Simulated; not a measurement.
The coordinates of a crystal:

```
Ce N Cl
1.0
     6.97307    0.00000    0.00000
     0.00000   13.76549    0.00000
     0.00000    0.00000    6.21335
Ce N Cl
8 4 12
Direct
  0.32253 0.40611 0.50000
  0.17747 0.09389 0.00000
  0.67747 0.40611 0.00000
  0.82253 0.09389 0.50000
  0.82253 0.90611 0.00000
  0.67747 0.59389 0.50000
  0.17747 0.90611 0.50000
  0.32253 0.59389 0.00000
  0.00000 0.00000 0.75000
  0.00000 0.00000 0.25000
  0.50000 0.50000 0.25000
  0.50000 0.50000 0.75000
  0.50000 0.00000 0.75000
  0.50000 0.00000 0.25000
  0.18370 0.19950 0.50000
  0.31630 0.30050 0.00000
  0.81630 0.19950 0.00000
  0.68370 0.30050 0.50000
  0.00000 0.50000 0.25000
  0.00000 0.50000 0.75000
  0.68370 0.69950 0.00000
  0.81630 0.80050 0.50000
  0.31630 0.69950 0.50000
  0.18370 0.80050 0.00000
```

Question: Interpret the file: composition, symmetry and coordination.

Answer: Chemical formula Ce2NCl3. Symmetry: Ibam (No. 72), body-centred orthorhombic lattice. With Z = 4, the cell contains 8 Ce, 4 N, 12 Cl. Each Ce has six Cl and two N (2.91 to 3.43 Å to Cl, 2.37 Å to N). N bonds to four Ce in a distorted tetrahedral arrangement at 2.37 Å. The Cl atoms are each bonded to four Ce at 2.91 to 3.43 Å. The bonds build a three-dimensional framework.

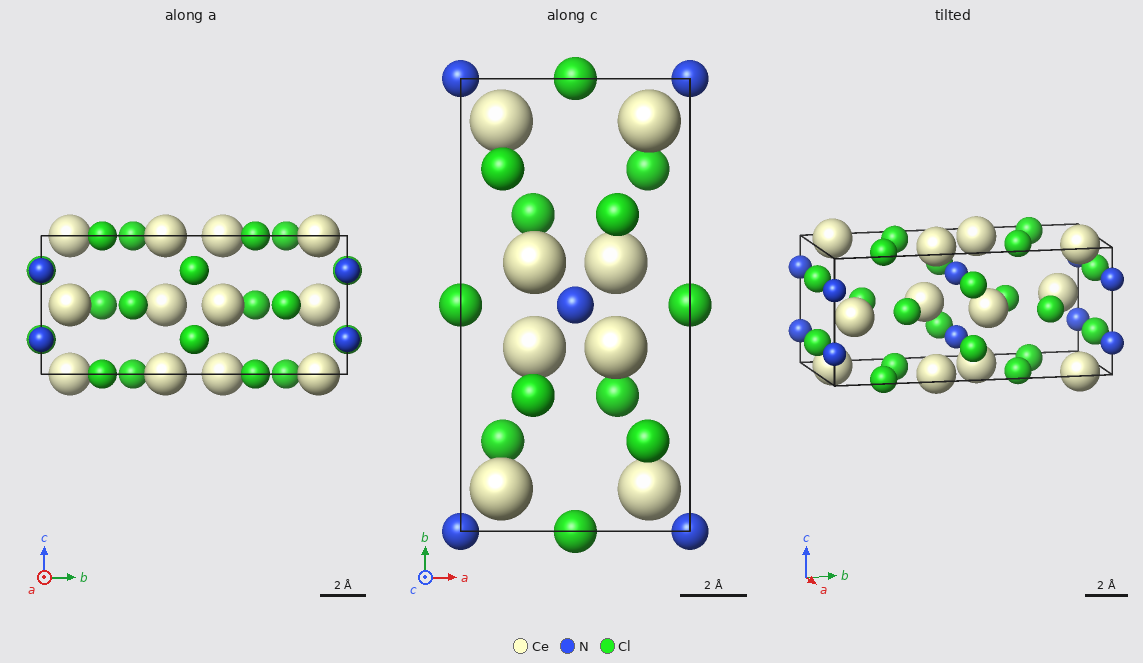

Shown here is a spheres-only view of the crystal, taken along the a axis, along the c axis and slightly off an axis. The lines enclose the conventional unit cell; boundary atoms appear with their images. Colours: cerium light yellow, nitrogen blue, chlorine green.

Origin: a measured structure from the Crystallography Open Database, scaled to 103.6 % of the listed volume; unrelaxed. It went into a calculation with the program.

Time and hardware: the run behind this (12 atoms in its input) took 3.3 min of wall time on one thread (processor not recorded). The program was a development build.
